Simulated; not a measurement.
**Run report: GdAg, single-point calculation**

System: GdAg (Pm-3m, 2 atoms in the cell).
Method: DFT, PBE+U, all-electron LAPW, scalar-relativistic, Ueff = 3 eV on Gd f, spin-polarised.

The structure derives from an entry of the Crystallography Open Database. It belongs to a series of runs on one base structure; here: U = 3 eV on Gd f, LAPW. Figures and captions count atoms from 1; the log counts them from 0 in places.

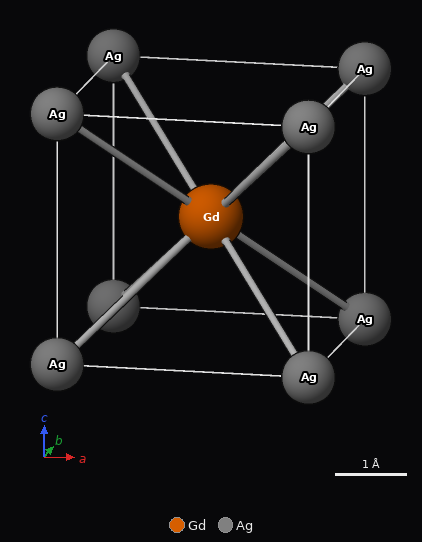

The structure (ball-and-stick view of the cell of the calculation, seen slightly off an axis).

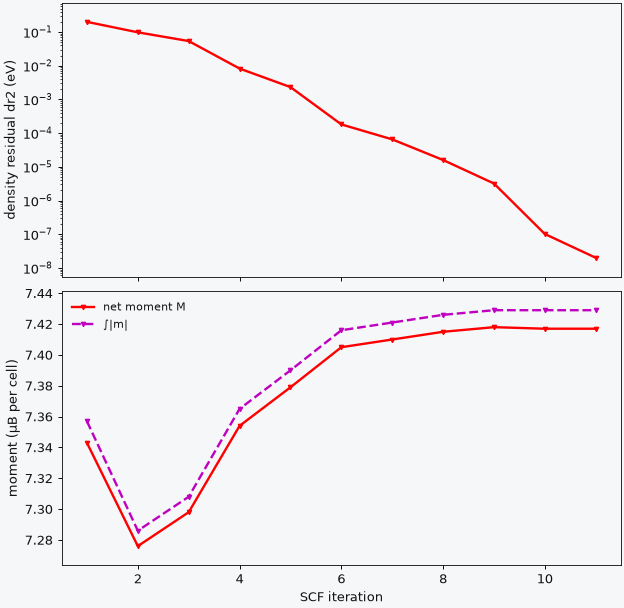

Convergence of the self-consistent field: density residual dr2 and magnetic moment against the SCF iteration. The residual falls at every step. The net moment goes from 7.3 to 7.4 μB per cell.

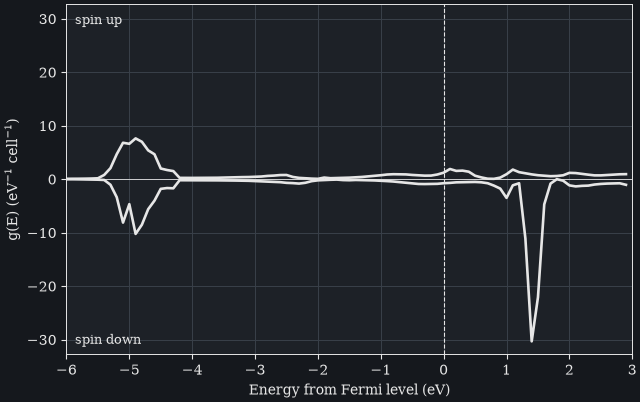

Density of states, with energies from the Fermi level. There are states at the Fermi level: a metal at this level of theory.

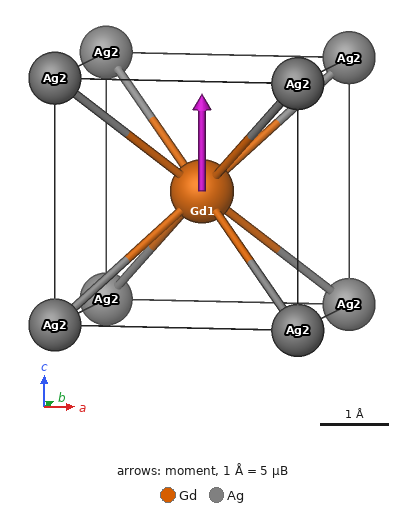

Magnetic moments of the sites as pink arrows (ball-and-stick view of the cell of the calculation, seen slightly off an axis; atoms are numbered from 1 in the order of the input); small moments hardly show. The run is collinear, so the axis drawn is arbitrary. Site moments: Gd1 (7.25 μB). They are counted near the atoms and needn't add up to the moment of the cell.

The input that produced these results follows, with the program's output.

## Input
```yaml
crystal:
  lattice:
    - [3.653, 0.0, 0.0]
    - [0.0, 3.653, 0.0]
    - [0.0, 0.0, 3.653]
  atoms:
    - { symbol: Gd, position: [0.5, 0.5, 0.5], spin: 7.0 }
    - { symbol: Ag, position: [0.0, 0.0, 0.0] }
magnetization:
  spin_polarized: true
kpoints:
  mp_grid: { grid: [9, 9, 9] }
scf:
  occupations: { method: fermi_dirac, width: 0.1 }
hamiltonian:
  xc: pbe
  pseudopotentials: { kind: all_electron, lapw: { basis_error: 0.0005 } }
  hubbard: { sites: [{ species: Gd, l: f, u_eff: 3 }] }
output:
  forces: true
  stress: true
  eigenvalues: true
  hubbard: { sites: [{ species: Gd, l: f }, { species: Ag, l: d }] }
  populations: true
  dos: { projected: true, de: 0.1, e_range: [-10, 8] }
```

Command:
```bash
dft run input.yaml --threads 1 --pin off --max-ram 3072MiB --backend cpu --events-out ev --progress --plain --runs-dir out
```

## Output
```
Gd: projections on atomic orbitals take those of the free atom 1s2 2s2 2p6 3s2 3p6 3d10 4s2 4p6 4d10 4f7 5s2 5p6 5d1 6s2, of charge +0.00 (hamiltonian.pseudopotentials.projection_atoms)
Ag: projections on atomic orbitals take those of the free atom 1s2 2s2 2p6 3s2 3p6 3d10 4s2 4p6 4d10 5s1, of charge +0.00 (hamiltonian.pseudopotentials.projection_atoms)
LAPW: plane waves up to 7.581 Å⁻¹, error target 5.0e-4 eV per atom; small_component_spin mean_spin; Ag in spheres of 1.552 Å, 19 of its electrons in bands, Dirac shells []; Gd in spheres of 1.612 Å, 34 of its electrons in bands, Dirac shells [] (how accurate: hamiltonian.pseudopotentials.lapw.basis_error, Limitations)
Engine: dft, aarch64-unknown-linux-gnu
Pseudopotentials: kind: all_electron
Pseudopotential: Gd, LAPW, valence charge 34, lapw/all_electron/scalar/gaussian/Gd, Koelling and Harmon's equation, gaussian nucleus
Pseudopotential: Ag, LAPW, valence charge 19, lapw/all_electron/scalar/gaussian/Ag, Koelling and Harmon's equation, gaussian nucleus
Functional definition: PBE
  parameter kappa = 0.804
  parameter beta = 0.06672455060314922
  exchange = pbe_x(kappa = kappa, mu = beta*pi^2/3)
  correlation = pbe_c(beta = beta)
Crystal: 2 atoms, lattice volume = 48.747 Å³
Basis set: ecut = 218.95198887936834 eV, 365 PW (Γ), exchange–correlation at level 2
Bands: 36, of which v1, the nominal top of the filled ones, is band 27 counted from 1 (26 counted from 0)
Symmetry: 48 space group operations
Space group: Pm-3m (ITA 221), of the structure as read, at distance tolerance 3.7e-5 Å
Magnetic group: BNS 221.92 (UNI 1594), of the structure as read, at distance tolerance 3.7e-5 Å
k-points: 35 of 729
Non-local potential: Gd, projectors of the file, none
Non-local potential: Ag, projectors of the file, none
Initial density: superposition of atomic densities (chi_scale 0.1, normalization cell)
Starting moments: Σ|m| = 7 μB on 1 of 2 sites
Initial wavefunctions: plane waves of lowest kinetic energy (no species holds an atomic orbital)
Functional: x = pbe(κ = 0.804, μ = 0.2195149727645171), c = pbe(β = 0.06672455060314922)
iter 1 solved again at ethr=3.79e-4 eV; its pass at ethr=1.00e-1 eV (dr2=2.01e-1 eV) is discarded
SCF iter   1: F=—  HF=-451350.621584 eV  |F-HF|=—  |Δ(HF+E_count)|=         —  Δρ=1.12e-2 (↑1.12e-2 ↓1.00e-2)  dr2=2.01e-1  dr2_m=9.58e-3  M=7.343 μB ∫|m|=7.357 μB  β_m=0.30  ethr=3.79e-4  ⟨swp⟩=2.6  Hψ=16107  notcnv=0
Mixer restart at iter 1: flushing history
preconditioner: auto → Kerker (q_TF=auto, 2.767 Å⁻¹)  [metal: Δε(μ)=0.065 eV  Ē_g=11.323 eV  σ=0.100 eV  W_gap=0.16  n_scr=18 (ndim 8)  ℏωp=27.6 eV  f_vac=0.000  D(μ)=1.79/eV (n_scr^D=18)]
spin=Collinear: Kerker preconditioning applied to the charge; magnetization (m = ρ↑ − ρ↓) channel mixes plain (no charge-response kernel on spin).
SCF iter   2: F=—  HF=-451350.076920 eV  |F-HF|=—  |Δ(HF+E_count)|=   5.45e-1  Δρ=6.60e-3 (↑4.27e-3 ↓6.60e-3)  dr2=9.83e-2  dr2_m=2.32e-3  M=7.276 μB ∫|m|=7.286 μB  β_m=0.29  ethr=3.79e-4  ⟨swp⟩=3.0  Hψ=7974  notcnv=0
SCF iter   3: F=—  HF=-451350.070736 eV  |F-HF|=—  |Δ(HF+E_count)|=   6.18e-3  Δρ=5.29e-3 (↑3.46e-3 ↓5.29e-3)  dr2=5.41e-2  dr2_m=1.75e-3  M=7.298 μB ∫|m|=7.308 μB  β_m=0.63  ethr=1.85e-4  ⟨swp⟩=2.0  Hψ=7373  notcnv=0
SCF iter   4: F=—  HF=-451350.112106 eV  |F-HF|=—  |Δ(HF+E_count)|=         —  Δρ=1.72e-3 (↑1.26e-3 ↓1.72e-3)  dr2=8.26e-3  dr2_m=1.26e-4  M=7.354 μB ∫|m|=7.365 μB  β_m=0.81  ethr=1.02e-4  ⟨swp⟩=2.0  Hψ=7131  notcnv=0
the basis was enlarged: its passes take 436.0 KiB over the memory plan, 2 of 2 planned eigensolver slots
SCF iter   5: F=—  HF=-451350.115790 eV  |F-HF|=—  |Δ(HF+E_count)|=   3.68e-3  Δρ=8.34e-4 (↑6.27e-4 ↓8.34e-4)  dr2=2.33e-3  dr2_m=2.83e-5  M=7.379 μB ∫|m|=7.390 μB  β_m=0.89  ethr=1.56e-5  ⟨swp⟩=2.4  Hψ=7405  notcnv=0
iter 6 solved again at ethr=3.44e-7 eV; its pass at ethr=4.39e-6 eV (dr2=1.82e-4 eV) is discarded
SCF iter   6: F=—  HF=-451350.115991 eV  |F-HF|=—  |Δ(HF+E_count)|=   2.00e-4  Δρ=2.62e-4 (↑2.25e-4 ↓2.62e-4)  dr2=1.82e-4  dr2_m=5.66e-6  M=7.405 μB ∫|m|=7.416 μB  β_m=0.75  ethr=3.44e-7  ⟨swp⟩=2.0  Hψ=12422  notcnv=0
SCF iter   7: F=—  HF=-451350.115867 eV  |F-HF|=—  |Δ(HF+E_count)|=   1.24e-4  Δρ=1.70e-4 (↑1.70e-4 ↓1.65e-4)  dr2=6.55e-5  dr2_m=1.66e-6  M=7.410 μB ∫|m|=7.421 μB  β_m=0.77  ethr=3.43e-7  ⟨swp⟩=2.1  Hψ=7370  notcnv=0
SCF iter   8: F=—  HF=-451350.115903 eV  |F-HF|=—  |Δ(HF+E_count)|=   3.68e-5  Δρ=1.11e-4 (↑1.11e-4 ↓8.84e-5)  dr2=1.60e-5  dr2_m=6.64e-7  M=7.415 μB ∫|m|=7.426 μB  β_m=0.89  ethr=1.24e-7  ⟨swp⟩=2.4  Hψ=7410  notcnv=0
SCF iter   9: F=—  HF=-451350.115913 eV  |F-HF|=—  |Δ(HF+E_count)|=   1.00e-5  Δρ=3.69e-5 (↑3.69e-5 ↓3.07e-5)  dr2=3.21e-6  dr2_m=2.62e-8  M=7.418 μB ∫|m|=7.429 μB  β_m=0.94  ethr=3.02e-8  ⟨swp⟩=2.8  Hψ=7468  notcnv=0
SCF iter  10: F=—  HF=-451350.115912 eV  |F-HF|=—  |Δ(HF+E_count)|=   1.63e-6  Δρ=6.46e-6 (↑6.18e-6 ↓6.46e-6)  dr2=1.02e-7  dr2_m=1.45e-10  M=7.417 μB ∫|m|=7.429 μB  β_m=0.93  ethr=6.05e-9  ⟨swp⟩=2.4  Hψ=7406  notcnv=0
SCF iter  11: F=-451350.115912 eV  HF=-451350.115912 eV  |F-HF|=1.19e-8  |Δ(HF+E_count)|=   3.67e-9  Δρ=2.70e-6 (↑2.70e-6 ↓2.47e-6)  dr2=2.01e-8  dr2_m=4.15e-10  M=7.417 μB ∫|m|=7.429 μB  ethr=1.93e-10  ⟨swp⟩=2.4  Hψ=7410  notcnv=0
SCF 1 converged in 11 iterations: F = -451350.115912 eV  dr2 = 2.01e-8
SCF converged after 11 iterations
Magnetization: 7.4175 μB (30.2087 up, 22.7913 down)
Absolute magnetization: 7.4286 μB (∫|ρ↑−ρ↓|)
Spin contamination: 0.0125 ħ² per cell (⟨S²⟩ above its minimum at these occupations)
Per-site moments (μB) at R_I (Å): [(7.2541111702236805, 1.6118867200861409), (0.03304877864430367, 1.5517040327972378)]
Free energy (F): -451350.115912 eV
Harris-Foulkes:  -451350.115912 eV  (|F-HF|=1.19e-8)
Internal energy: -451350.052021 eV  (E = F + TS)
E sigma→0 (E₀):  -451350.083966 eV
Entropy (-TS):   -0.063891 eV (-31.945 meV/atom)
Fermi energy:    16.517082 eV
--- Per-component energies (eV) ---
  E_band       = -3000.069509
  E_kinetic    = 484623.305681
  E_xc         = -10870.760857
  E_hubbard    = 0.053540  (on-site DFT+U / exact-exchange correction)
  E_vhub       = -10.437645  (the Hubbard potential's part of the band-sum identity)
  E_electrostatic = -925102.650385  (all electrons and nuclei)
  E_smearing   = -0.063891  (= −TS)
  E_closure    = -0.000000  (closes the sum)
  E_atoms      = -451332.763360  (free atoms, spherical and without spin; not in F)
  Σ components = -451350.115912   (vs F -451350.115912, Δ=0.00e0)
  Basis errors (estimates in eV, not in F): energy 1.3e-4 per atom: plane waves 1.1e-4 (5.7e-5 summed), levels above the bands 7.7e-29, relativity 1.4e-7, radial functions 2.1e-5, core shells 8.6e-8; eigenvalues (radial functions only) 8.6e-7; not estimated: angular momenta, meshes, grids; target (lapw.basis_error) 5.0e-4; muffin-tin radii Ag 1.552 Å, Gd 1.612 Å
--- Forces (eV/Å), atoms counted from 1 ---
  atom   1  Gd    -0.00000000     0.00000000     0.00000000
  atom   2  Ag     0.00000000     0.00000000     0.00000000
  max |Σ_I F_I| component: 5.92e-31 eV/Å
--- Stress (GPa, compression-positive) ---
        1.511722       0.000000       0.000000
        0.000000       1.511722       0.000000
        0.000000       0.000000       1.511722
  P = ⅓ Tr σ = 1.5117 GPa (15.117 kbar)
--- Band table (eV; the first three rows and the last of 70) ---
  k-point 0 ↑: bands = ["-256.2372", "-256.2372", "-256.2372", "-127.7568", "-127.7568", "-127.7467", "-127.7467", "-127.7467", "-75.9292", "-39.3759", "-39.3759", "-39.3759", "-29.2051", "-6.4166", "-6.4166", "-6.4166", "9.6476", "9.6476", "9.6476", "9.6627", "9.6627", "9.6627", "9.6901", "10.1650", "11.0770", "11.0770", "11.8586", "11.8586", "11.8586", "16.6312", "16.6312", "20.5905", "20.5905", "20.5905", "22.4435", "22.4435"]
  k-point 1 ↑: bands = ["-256.2372", "-256.2372", "-256.2372", "-127.7568", "-127.7568", "-127.7467", "-127.7467", "-127.7467", "-75.9292", "-39.3763", "-39.3758", "-39.3758", "-29.2030", "-6.4581", "-6.4136", "-6.4136", "9.6366", "9.6486", "9.6486", "9.6536", "9.6641", "9.6641", "9.6837", "10.3611", "11.1235", "11.1545", "11.8538", "11.8538", "11.8778", "16.5866", "16.6668", "19.9088", "19.9088", "20.5592", "21.7755", "23.2834"]
  k-point 2 ↑: bands = ["-256.2372", "-256.2372", "-256.2372", "-127.7568", "-127.7568", "-127.7467", "-127.7467", "-127.7467", "-75.9292", "-39.3776", "-39.3757", "-39.3757", "-29.1976", "-6.5617", "-6.4062", "-6.4062", "9.6106", "9.6324", "9.6444", "9.6444", "9.6679", "9.6743", "9.6743", "10.9063", "11.2427", "11.3677", "11.8427", "11.8427", "11.9264", "16.4688", "16.5340", "18.9416", "18.9416", "20.4798", "20.8947", "24.7354"]
  k-point 34 ↓: bands = ["-250.1881", "-250.1881", "-250.1881", "-121.7624", "-121.7624", "-121.7578", "-121.7578", "-121.7578", "-75.9197", "-39.3714", "-39.3714", "-39.3714", "-25.9743", "-4.3564", "-4.3561", "-4.3561", "11.5632", "11.6088", "11.6088", "12.2627", "12.2627", "15.0565", "15.4490", "15.4490", "17.4119", "17.9127", "17.9127", "17.9138", "18.0042", "18.0118", "18.0118", "19.7662", "22.3171", "22.3171", "22.8428", "24.4918"]
Occupation matrices written to [file]
--- Löwdin populations: 2 sites ---
  site symbol       q [e]    m [muB]
     0     Gd     64.1774     7.4216
     1     Ag     46.6664    -0.0182
  spilling = 0.001408 (of n_electrons = 111.000000)
--- Occupation matrices: 2 shells (run DFT+U table (ortho-atomic); ε = 2.80e-4) ---
  Gd0 f_4F: site group Oh (m-3m)
  Gd0 f_4F up     Tr n = 6.9970  λ = 0.999 0.999 0.999 0.999 1.000 1.000 1.000  [4× z3 0.25 (T1u 0.75) T1u(0.75) | 3× z(x2-y2) 0.33 (T2u 1.00) T2u(1.00)]
  Gd0 f_4F dn     Tr n = 0.0328  λ = 0.003 0.003 0.003 0.004 0.006 0.006 0.006  [3× z3 0.33 (T1u 1.00) T1u(1.00) | xyz 1.00 (A2u 1.00) A2u(1.00) | 3× z(x2-y2) 0.33 (T2u 1.00) T2u(1.00)]
  Ag1 d_4D: site group Oh (m-3m)
  Ag1 d_4D up     Tr n = 4.8639  λ = 0.967 0.967 0.967 0.981 0.981  [3× xz 0.33 (T2g 1.00) T2g(1.00) | 2× z2 0.50 (Eg 1.00) Eg(1.00)]
  Ag1 d_4D dn     Tr n = 4.8611  λ = 0.970 0.970 0.970 0.975 0.975  [3× xz 0.33 (T2g 1.00) T2g(1.00) | 2× z2 0.50 (Eg 1.00) Eg(1.00)]
  Tr n, λ and their labels are of the run-group-symmetrised matrices; stabiliser: 48 of 96 elements of G0×{1,Θ} (closed), max defect 4.0e-15 at τ = 5.9e-5
```

## File occupations.tsv
```
# site	symbol	l	channel	k	occupation	cluster	real_ylm_label	real_ylm_weight	cubic_label	cubic_weight	pseudocubic_irrep	site_irrep	w_site_irrep	cell_site_irrep	w_cell_site_irrep
# projection_atom_Gd: 1s2 2s2 2p6 3s2 3p6 3d10 4s2 4p6 4d10 4f7 5s2 5p6 5d1 6s2
# projection_atom_Ag: 1s2 2s2 2p6 3s2 3p6 3d10 4s2 4p6 4d10 5s1
# site_irrep/w_site_irrep = the cluster's dominant irrep under the shell's site group (Mulliken, in the setting of the per-shell frame z, x; double-valued rows on a spinor block under rep=spin_orbital) and its weight, the cluster's purity; - without a site group
# cell_site_irrep/w_cell_site_irrep = the same under the site's group on the run's cell, the crystal's operations that keep its lattice, with its own per-shell comment where it differs; - as there, and where that group is no smaller or either group is refused
# per-shell comment: orbit = the lowest-index site symmetry-equivalent to the shell's (equal orbit: frames transported one onto the other, site_irrep comparable row by row); site group = Schoenflies (Hermann-Mauguin) with its order |G| and the Cartesian reference frame z, x its Mulliken setting refers to; rep = the representation it acts by
# run-wide comments: labels = the matrices that occupation, Tr n and the labels are of; stabiliser = how many of the operations of the cell's group, counted once without and once with time reversal, leave the matrices, ahead of any post-hoc average, as they are within tolerance, on spinors without spin-orbit coupling up to a turn of all spins (closed: these form a group); max_defect = the most by which one of these changes a shell's matrix (Frobenius norm, both spins together: an unpolarised matrix counts once for each spin)
# basis = run DFT+U table (ortho-atomic)
# labels = run-group-symmetrised matrices
# epsilon = 2.796361e-4 provisional = false under_converged = false
# stabiliser = 48/96 closed max_defect = 3.963854e-15 tolerance = 5.931977e-5
# site 0 Gd l=3_4F: orbit=0, site group Oh (m-3m), |G|=48, z=[0.000000, 0.000000, 1.000000], x=[1.000000, 0.000000, 0.000000], rep=spin
0	Gd	3_4F	up	0	0.999400	0	z3	0.2500	x3	0.2500	T1u	T1u	0.7500	-	-
0	Gd	3_4F	up	1	0.999400	0	z3	0.2500	x3	0.2500	T1u	T1u	0.7500	-	-
0	Gd	3_4F	up	2	0.999400	0	z3	0.2500	x3	0.2500	T1u	T1u	0.7500	-	-
0	Gd	3_4F	up	3	0.999456	0	z3	0.2500	x3	0.2500	T1u	T1u	0.7500	-	-
0	Gd	3_4F	up	4	0.999773	1	z(x2-y2)	0.3333	x(z2-y2)	0.3333	T2u	T2u	1.0000	-	-
0	Gd	3_4F	up	5	0.999773	1	z(x2-y2)	0.3333	x(z2-y2)	0.3333	T2u	T2u	1.0000	-	-
0	Gd	3_4F	up	6	0.999773	1	z(x2-y2)	0.3333	x(z2-y2)	0.3333	T2u	T2u	1.0000	-	-
# Tr n = 6.996976
0	Gd	3_4F	dn	0	0.003170	0	z3	0.3333	x3	0.3333	T1u	T1u	1.0000	-	-
0	Gd	3_4F	dn	1	0.003170	0	z3	0.3333	x3	0.3333	T1u	T1u	1.0000	-	-
0	Gd	3_4F	dn	2	0.003170	0	z3	0.3333	x3	0.3333	T1u	T1u	1.0000	-	-
0	Gd	3_4F	dn	3	0.004024	1	xyz	1.0000	xyz	1.0000	A2u	A2u	1.0000	-	-
0	Gd	3_4F	dn	4	0.006436	2	z(x2-y2)	0.3333	x(z2-y2)	0.3333	T2u	T2u	1.0000	-	-
0	Gd	3_4F	dn	5	0.006436	2	z(x2-y2)	0.3333	x(z2-y2)	0.3333	T2u	T2u	1.0000	-	-
0	Gd	3_4F	dn	6	0.006436	2	z(x2-y2)	0.3333	x(z2-y2)	0.3333	T2u	T2u	1.0000	-	-
# Tr n = 0.032841
# site 1 Ag l=2_4D: orbit=1, site group Oh (m-3m), |G|=48, z=[0.000000, 0.000000, 1.000000], x=[1.000000, 0.000000, 0.000000], rep=spin
1	Ag	2_4D	up	0	0.967233	0	xz	0.3333	xz	0.3333	T2g	T2g	1.0000	-	-
1	Ag	2_4D	up	1	0.967233	0	xz	0.3333	xz	0.3333	T2g	T2g	1.0000	-	-
1	Ag	2_4D	up	2	0.967233	0	xz	0.3333	xz	0.3333	T2g	T2g	1.0000	-	-
1	Ag	2_4D	up	3	0.981084	1	z2	0.5000	z2	0.5000	Eg	Eg	1.0000	-	-
1	Ag	2_4D	up	4	0.981084	1	z2	0.5000	z2	0.5000	Eg	Eg	1.0000	-	-
# Tr n = 4.863866
1	Ag	2_4D	dn	0	0.970214	0	xz	0.3333	xz	0.3333	T2g	T2g	1.0000	-	-
1	Ag	2_4D	dn	1	0.970214	0	xz	0.3333	xz	0.3333	T2g	T2g	1.0000	-	-
1	Ag	2_4D	dn	2	0.970214	0	xz	0.3333	xz	0.3333	T2g	T2g	1.0000	-	-
1	Ag	2_4D	dn	3	0.975251	1	z2	0.5000	z2	0.5000	Eg	Eg	1.0000	-	-
1	Ag	2_4D	dn	4	0.975251	1	z2	0.5000	z2	0.5000	Eg	Eg	1.0000	-	-
# Tr n = 4.861142
```

## File populations.tsv
```
# site	symbol	l	j	q_up	q_dn
# orbitals = lowdin
# n_electrons = 111.000000
# spilling = 0.001408
# projection_atom_Gd: 1s2 2s2 2p6 3s2 3p6 3d10 4s2 4p6 4d10 4f7 5s2 5p6 5d1 6s2
# projection_atom_Ag: 1s2 2s2 2p6 3s2 3p6 3d10 4s2 4p6 4d10 5s1
0	Gd	0_1S	-	1.000000	1.000000
0	Gd	0_2S	-	0.999992	0.999992
0	Gd	0_3S	-	0.999900	0.999898
0	Gd	0_4S	-	0.998930	0.998931
0	Gd	0_5S	-	0.981378	0.984181
0	Gd	0_6S	-	0.440289	0.407637
0	Gd	1_2P	-	3.000000	3.000000
0	Gd	1_3P	-	2.999999	2.999998
0	Gd	1_4P	-	2.999945	2.999936
0	Gd	1_5P	-	2.991514	2.984794
0	Gd	2_3D	-	4.999998	4.999998
0	Gd	2_4D	-	4.999970	4.999965
0	Gd	2_5D	-	1.390576	0.969721
0	Gd	3_4F	-	6.996976	0.032841
1	Ag	0_1S	-	0.999999	0.999999
1	Ag	0_2S	-	0.999942	0.999939
1	Ag	0_3S	-	0.999093	0.999050
1	Ag	0_4S	-	0.986372	0.985753
1	Ag	0_5S	-	0.477780	0.500286
1	Ag	1_2P	-	3.000000	3.000000
1	Ag	1_3P	-	2.999978	2.999971
1	Ag	1_4P	-	2.997070	2.996144
1	Ag	2_3D	-	4.999998	4.999998
1	Ag	2_4D	-	4.863866	4.861142
```

## Summary

```json
{"quantity": "outcome", "value": "converged"}
{"quantity": "space group (tolerance 0.01 Å)", "value": "Pm-3m (221)"}
{"quantity": "electrons in bands", "value": "53"}
{"quantity": "free energy", "value": "−451350.1159 eV"}
{"quantity": "Fermi energy", "value": "16.517 eV"}
{"quantity": "net moment of the cell", "value": "7.42 μB"}
{"quantity": "integrated absolute moment", "value": "7.43 μB"}
{"quantity": "pressure", "value": "1.51 GPa"}
{"quantity": "electronic character", "value": "metal"}
{"quantity": "largest force (length of the vector)", "value": "under 0.001 eV/Å"}
{"quantity": "hardware", "value": "1 thread of Arm Neoverse V1, 24 GiB of memory available, shared host"}
{"quantity": "wall time", "value": "41 s"}
{"quantity": "peak memory", "value": "0.52 GiB"}
```

DFT+U on an f shell has many self-consistent states, and spin–orbit coupling is left out here.
